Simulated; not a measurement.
HfO2 and related structures: several calculations on one system

### Relaxation

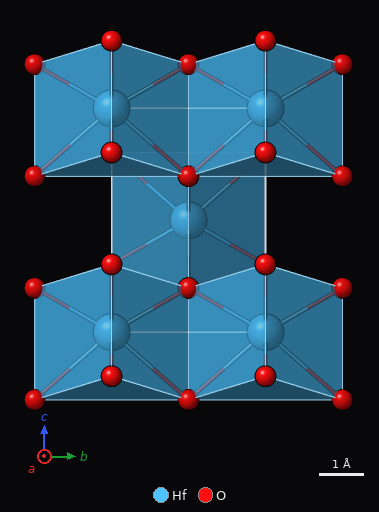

Starting structure of a crystal of HfO$_{2}$ (set up in P4_2/nmc) (coarse preliminary run). The picture is a polyhedral view of the cell of the calculation, seen along the a axis.

Method: DFT PBE, scalar-relativistic, plane waves, PAW.

Input file:
```yaml
crystal:
  lattice:
    - [3.55801933, 0.0, 0.0]
    - [0.0, 3.55801933, 0.0]
    - [0.0, 0.0, 5.17186121]
  atoms:
    - { symbol: Hf, position: [0.5, 0.5, 0.5] }
    - { symbol: Hf, position: [0.0, 0.0, 0.0] }
    - { symbol: O, position: [0.0, 0.5, 0.69720788] }
    - { symbol: O, position: [0.5, 0.0, 0.80279212] }
    - { symbol: O, position: [0.5, 0.0, 0.30279212] }
    - { symbol: O, position: [0.0, 0.5, 0.19720788] }
basis:
  ecutwfc: 420
kpoints:
  mp_grid: { grid: [6, 6, 4] }
hamiltonian:
  xc: pbe
scf:
  occupations: { method: gaussian, width: 0.1 }
output:
  forces: true
  stress: true
  eigenvalues: true
relax:
  adjacent_minimum: "off"
  f_tol: 0.05
  max_steps: 80
  cell: { stress_tol: 0.5 }
```

Command:
```bash
dft run input.yaml --threads 4 --pin off --max-ram 10240MiB --backend cpu --events-out ev --progress --plain --runs-dir out
```

Question: Predict the outcome.

Answer: The largest moves relative to the cell, 0.012 Å, are those of O3, O4, O5 and O6. O4 goes along +c. Hf stays in place. The volume changes by +4.1 %, with a = b 3.558 → 3.603 Å (+1.3 %), c 5.172 → 5.251 Å (+1.5 %). Near-neighbour distances that change, for instance: Hf1–O4 2.370 → 2.410 Å, Hf1–O3 2.051 → 2.072 Å. The space group stays P4_2/nmc (No. 137). Over 2 accepted moves (3 points after the start) the energy falls by 13.3 meV per atom. The largest force component goes from 0.14 to 0.026 eV/Å. The pressure goes from 10.01 to 0.23 GPa. At 1 point the geometry stayed and the basis and grid were re-selected for the new cell (energy shift of 2.6 meV per atom at most each time). Cost: 5.5 s on 4 threads of Arm Neoverse V2, on a shared host, peak memory 0.44 GiB.

The end point in the same view:

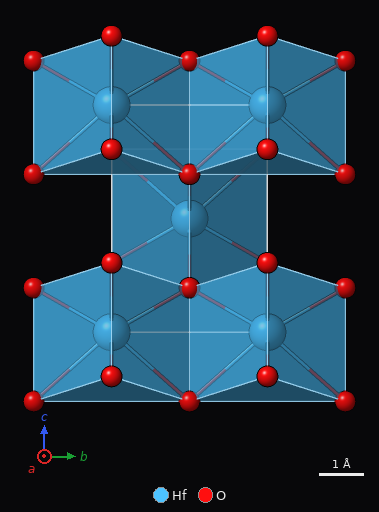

### Relaxation

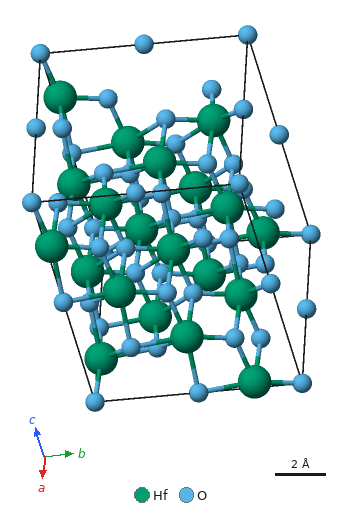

Starting structure of a defect cell of composition Hf16O31. Style: ball-and-stick. Shown: the cell of the calculation (origin shifted), from a free direction.

Case: O vacancy (site d), charge +0, atoms relaxed at the host's cell.

All numbers below come from DFT PBE, scalar-relativistic, plane waves, PAW.

Settings: plane-wave cutoff 420 eV; k-point mesh 2 × 2 × 2; occupations gaussian; smearing width 0.01 eV; mesh shifted by (0.5, 0.5, 0.5); no spin polarisation; atoms relaxed in a fixed cell; force threshold 0.025 eV/Å; at most 45 steps.

```
CELL_PARAMETERS angstrom
0.00000 -7.20861 -5.26397
7.20861 0.00000 5.26397
-7.20861 0.00000 5.26397
ATOMIC_POSITIONS crystal
Hf 0.25000 0.25000 0.50000
Hf 0.75000 0.50000 0.75000
Hf 0.25000 0.50000 0.25000
Hf 0.25000 0.00000 0.75000
Hf 0.75000 0.25000 0.00000
Hf 0.75000 0.75000 0.50000
Hf 0.25000 0.75000 0.00000
Hf 0.75000 0.00000 0.25000
Hf 0.00000 0.50000 0.50000
Hf 0.50000 0.75000 0.75000
Hf 0.00000 0.75000 0.25000
Hf 0.00000 0.25000 0.75000
Hf 0.50000 0.50000 0.00000
Hf 0.50000 0.00000 0.50000
Hf 0.00000 0.00000 0.00000
Hf 0.50000 0.25000 0.25000
O 0.75000 0.47163 0.97163
O 0.25000 0.47163 0.47163
O 0.25000 0.97163 0.97163
O 0.75000 0.22163 0.22163
O 0.75000 0.72163 0.72163
O 0.25000 0.72163 0.22163
O 0.75000 0.97163 0.47163
O 0.50000 0.52837 0.77837
O 0.00000 0.77837 0.02837
O 0.50000 0.77837 0.52837
O 0.50000 0.27837 0.02837
O 0.00000 0.52837 0.27837
O 0.00000 0.02837 0.77837
O 0.50000 0.02837 0.27837
O 0.00000 0.27837 0.52837
O 0.50000 0.27837 0.52837
O 0.00000 0.52837 0.77837
O 0.50000 0.52837 0.27837
O 0.50000 0.02837 0.77837
O 0.00000 0.27837 0.02837
O 0.00000 0.77837 0.52837
O 0.50000 0.77837 0.02837
O 0.00000 0.02837 0.27837
O 0.25000 0.97163 0.47163
O 0.75000 0.22163 0.72163
O 0.25000 0.22163 0.22163
O 0.25000 0.72163 0.72163
O 0.75000 0.97163 0.97163
O 0.75000 0.47163 0.47163
O 0.25000 0.47163 0.97163
O 0.75000 0.72163 0.22163
```

> Predict the outcome.

The largest moves, 0.27 Å, are those of O42 and O43. O42 goes along [0 1 −2]. Largest moves by element: O 0.27 Å, Hf 0.15 Å. The cell doesn't change. Near-neighbour distances that change, for instance: Hf1–O42 2.420 → 2.821 Å, Hf1–Hf4 3.604 → 3.382 Å, Hf3–O42 2.420 → 2.232 Å, Hf11–O37 2.420 → 2.540 Å. Bond angles that change, for instance: Hf12–O46–Hf13 121.1° → 130.5°, Hf1–O32–Hf16 109.1° → 118.3°, Hf11–O40–Hf14 121.1° → 112.5°. The energy falls by 0.248 eV per cell of the calculation in 7 accepted moves (8 points after the start). Largest force component: 0.53 eV/Å at the start, 0.024 eV/Å at the end. 1 step only repeated the SCF at the same geometry.

Step by step:

```tsv
step	E − E(0), meV/atom	largest force component, eV/Å	note
0	0.00	0.5264	
1	-2.06	0.3646	
2	-3.21	0.1816	
3	-3.70	0.0906	
4	-4.50	0.1934	
5	-4.94	0.1249	
6	-5.18	0.1375	
7	-5.27	0.0243	
8	-5.27	0.0244	same geometry, SCF repeated
```

The end point in the same view:

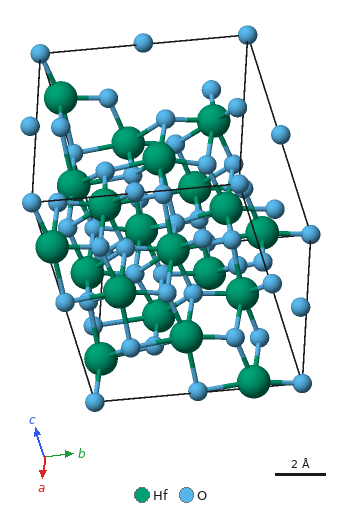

### Defect

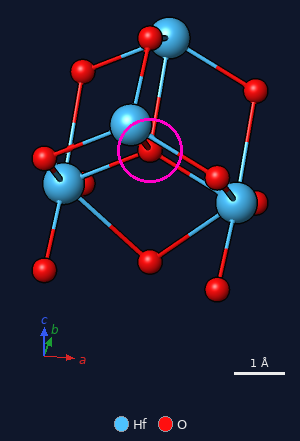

Perfect HfO2. The picture is a ball-and-stick view of the atoms within 3.3 Å of one point, seen from a free direction.

Level of theory: DFT PBE, scalar-relativistic, plane waves, PAW. Settings: plane-wave cutoff 420 eV; k-point mesh 2 × 2 × 2; occupations gaussian; smearing width 0.01 eV; mesh shifted by (0.5, 0.5, 0.5); no spin polarisation. The cell is small and the k-mesh coarse, so the numbers are rough. The axes drawn are those of the host's conventional cell.

An oxygen atom is taken out (a vacancy) at the ringed place, in charge state 0. The supercell has 48 sites, and the atoms are relaxed at the host's cell.

> Predict the relaxed surroundings of the defect.

Around the empty O site the host had 4 Hf at 2.07 to 2.42 Å; after relaxation the nearest atoms are 2 Hf at 1.92 Å. Of the host's atoms, an oxygen atom moves furthest from its site, by 0.27 Å. Relaxing the atoms from the host's sites lowers the energy by 0.25 eV. At a tolerance of 0.02 Å the relaxed supercell has space group Fmm2.

The relaxed defect, seen from the same direction:

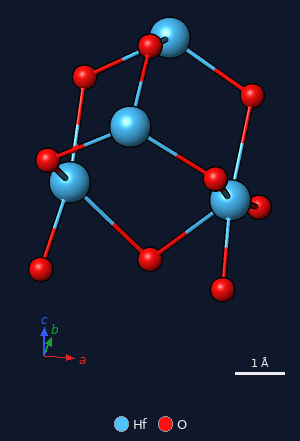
